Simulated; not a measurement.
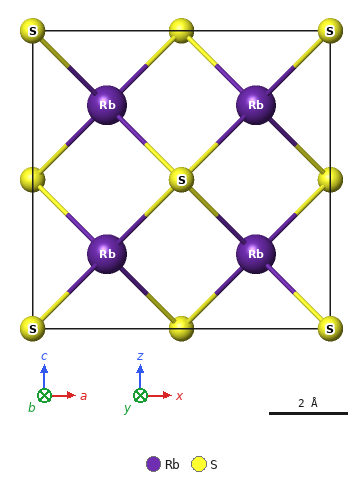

Crystalline Rb2S (Fm-3m): the cell is strained equally along x and y and separately along z, with the atoms kept at their fractional coordinates. x, y and z are the Cartesian axes of the input. The picture shows the reference cell. A ball-and-stick model of the conventional cell (4 times the calculation's cell), seen along the b axis. Lengths and directions refer to the drawn axes.

Level of theory: DFT PBEsol, scalar-relativistic, plane waves, PAW. Set-up: plane-wave cutoff 420 eV; k-point mesh 6 × 6 × 6; occupations gaussian; smearing width 0.05 eV; no spin polarisation. Energies (free energies at the smearing named) are counted from the cell as listed in its source, which wasn't relaxed.

```xyz
3
Lattice="0.0000 3.8250 3.8250 3.8250 0.0000 3.8250 3.8250 3.8250 0.0000" Properties=species:S:1:pos:R:3 pbc="T T T"
Rb    1.9125    1.9125    1.9125
Rb    5.7375    5.7375    5.7375
S     0.0000    0.0000    0.0000
```

Q: What energies does the calculation give on a grid with rows −0.080, −0.040, 0.000, 0.040, 0.080 and columns −0.080, −0.040, 0.000, 0.040, 0.080 (strain along x and y; strain along z)?

A: Rows: strain along x and y; columns: strain along z; values in meV/atom.

```csv
,−0.080,−0.040,0.000,0.040,0.080
−0.080,172.4,118.2,82.7,64.3,61.7
−0.040,74.6,39.8,20.6,15.6,23.6
0.000,28.8,7.7,0.0,4.2,19.4
0.040,23.8,11.9,11.8,22.1,41.7
0.080,50.4,44.3,48.8,62.6,84.6
```

In pairs of (strain along x and y; strain along z): the lowest computed point lies at (0.000, 0.000) (0.0 meV/atom), the highest at (−0.080, −0.080) (172.4 meV/atom). The valley is tilted: raising the in-plane strain is made harder by raising the strain along z. Over the ranges scanned the energy rises more along the first axis, the in-plane strain. The pressure runs from −2.4 GPa at (0.080, 0.080) to 8.1 GPa at (−0.080, −0.080).

As a map, interpolated between the computed points (dots):

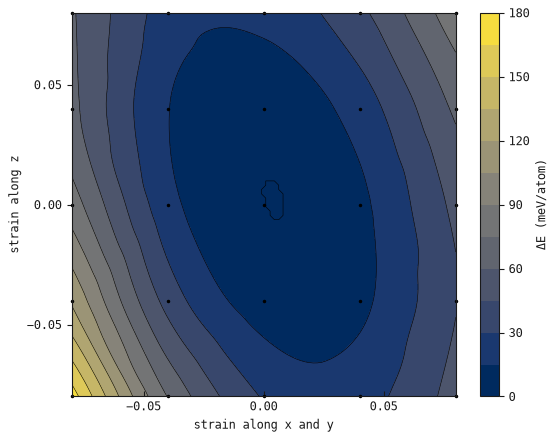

Time and hardware: 25 of the runs behind this (PBEsol single point; inputs of 3 atoms) needed 2 to 4.9 s of wall time each (median 3.8 s), on one thread (processor not recorded). Launch command: `dft run input.yaml --threads 1 --pin off --max-ram 1228MiB --backend cpu --events-out ev --progress --plain --runs-dir out`. The program was a development build.
